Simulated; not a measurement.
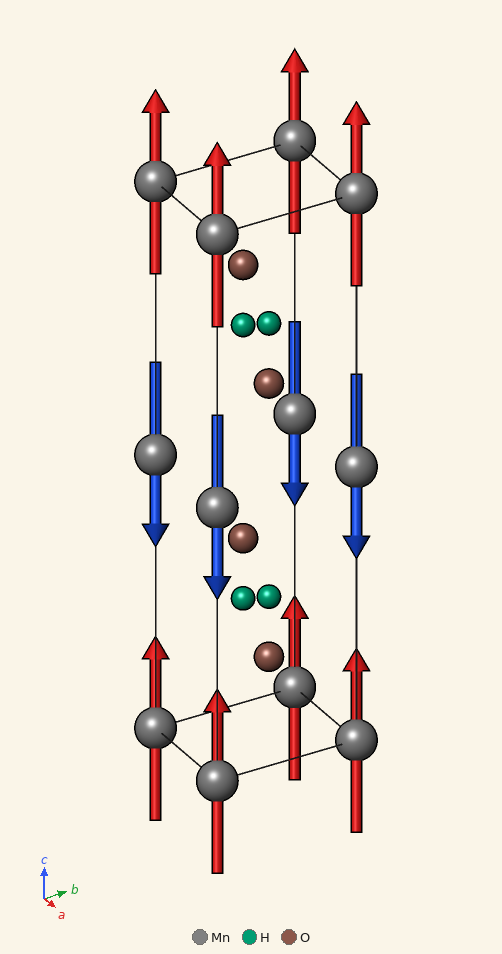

The structure above is drawn in spheres-only style and viewed slightly off an axis. The simulation cell is drawn as a box. Arrows are the site magnetic moments above 0.25 μB (those induced on non-metal atoms are left out); longer means larger, and red and blue are up and down (without spin-orbit coupling the axis itself is arbitrary).

This is the lowest state found for MnH₂O₂. Calculation details: DFT, PAW plane waves, r2SCAN; a cutoff energy of 500 eV, a 7×7×2 grid in reciprocal space, Fermi-Dirac smearing of 0.1 eV, collinear spins.

### What do the arrows say about the order?

Antiferromagnetic (within this cell). Site moments: 1 Mn +4.2 μB and 1 Mn −4.2 μB. The net spin moment of the whole cell is 0.0 μB.

Shown is a measured structure from the Crystallography Open Database, scaled to 98.7 % of the listed volume, as it stood before any relaxation. An electronic-structure calculation with the program was run on it.

At this level of theory the cell isn't at rest (compressed, at 9 GPa and force components up to 1.7 eV/Å), so its distances can differ from those at equilibrium, the more so the softer the solid, and its magnetic state may change on relaxation.

Cost: the run behind this (10 atoms in its input) took 2.9 min on 2 threads (processor not recorded). The command was `dft run input.yaml --threads 2 --pin off --max-ram 5120MiB --backend cpu --events-out ev --progress --plain --runs-dir out`. The program was a development build.
